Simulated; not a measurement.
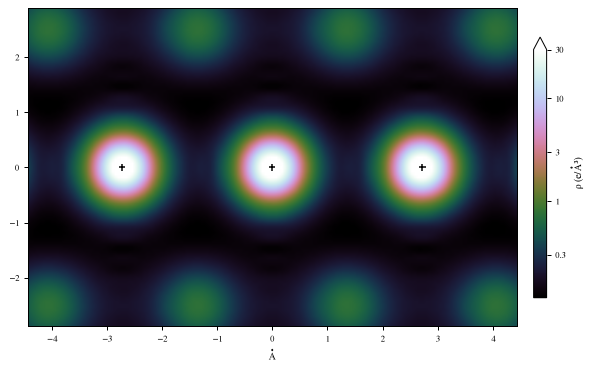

The valence electron density on a plane through atoms (crosses mark nuclei in the plane).

These are results of Kohn-Sham DFT of a periodic cell, LDA, built-in PAW, not measurements.

Candidates:
A. Zn, a = 2.72 Å, b = 2.72 Å, c = 5.06 Å, α = 90.00°, β = 90.00°, γ = 120.00°. Space group P6₃/mmc; computed pressure about −12 GPa in this cell.
B. Mo2C, a = 3.12 Å, b = 3.12 Å, c = 4.73 Å, α = 90.00°, β = 90.00°, γ = 120.00°. Space group P-3m1; a structure from a database of computed crystals, not necessarily the ambient phase; not relaxed (largest force 0.8 eV/Å); computed pressure about −25 GPa in this cell.

> Which system is this?

Candidate A: Zn on the (010) plane of the conventional cell, which holds Zn. Zn–Zn (2.72 Å): ρ at the midpoint is about 0.23 e/Å³.

Of two timed runs behind this (LDA single point; inputs of 2 to 3 atoms), the shorter took 1.8 s of wall time and the longer 2.2 s, on 1 to 2 threads of AMD EPYC 7R43 (Zen 3) or Intel Xeon at 2.3 GHz. The hosts were shared with other jobs. The program was a development build.
